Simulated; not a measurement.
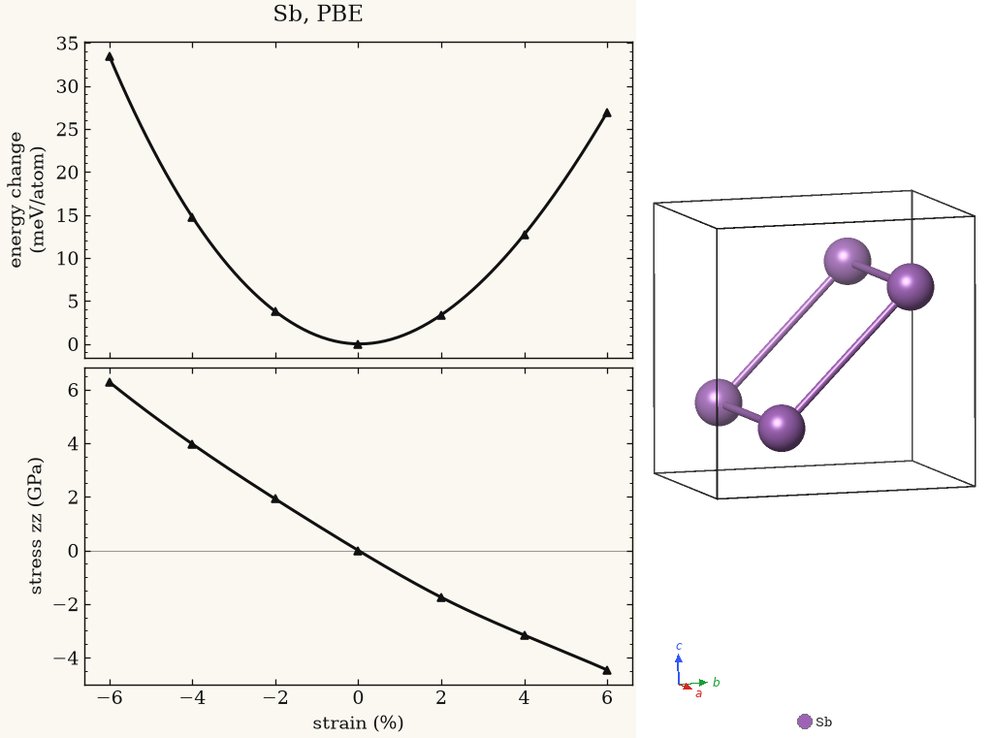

The figure shows the energy change and stress zz against strain for Sb, space group Pm-3m (No. 221). The cell is drawn beside the plot.

Starting cell:
```yaml
crystal:
  lattice:
    - [3.11048, 0.00000, 0.00000]
    - [0.00000, 4.39642, 0.00000]
    - [-0.00950, 0.00000, 4.39513]
  atoms:
    - { symbol: Sb, position: [0.00018, 0.75000, 0.74993] }
    - { symbol: Sb, position: [0.99982, 0.25000, 0.25007] }
```

Computed with an electronic-structure code: energy, stress and cell of a relaxed crystal along a series of strains, atoms and what the cell freedom names relaxed within the symmetry; stress is positive in compression; plane waves with PAW datasets, Γ-centred k mesh; energies extrapolated to zero smearing. Level: PBE, no spin polarisation.

| setting | value |
| --- | --- |
| wave cutoff | 420 eV |
| k mesh | 14×10×10 |
| occupations | Gaussian |
| smearing width | 0.1 eV |
| strain kind | stretch along c with a and b held |
| cell freedom | cell held, only c stretched |

Give the values behind the plot as a table.

```tsv
strain (%)	energy change (meV/atom)	stress zz (GPa)
-6	33.48	6.28
-4	14.77	3.97
-2	3.79	1.92
0	0.00	0.00
2	3.37	-1.75
4	12.71	-3.16
6	26.93	-4.46
```

Wall-clock times with 2 atoms in the input: PBE single point, 25 s; PBE relaxation (6 runs), 71 to 77 s each. They ran on one thread (processor not recorded). Each time covers all that its run computed. The program was a development build.
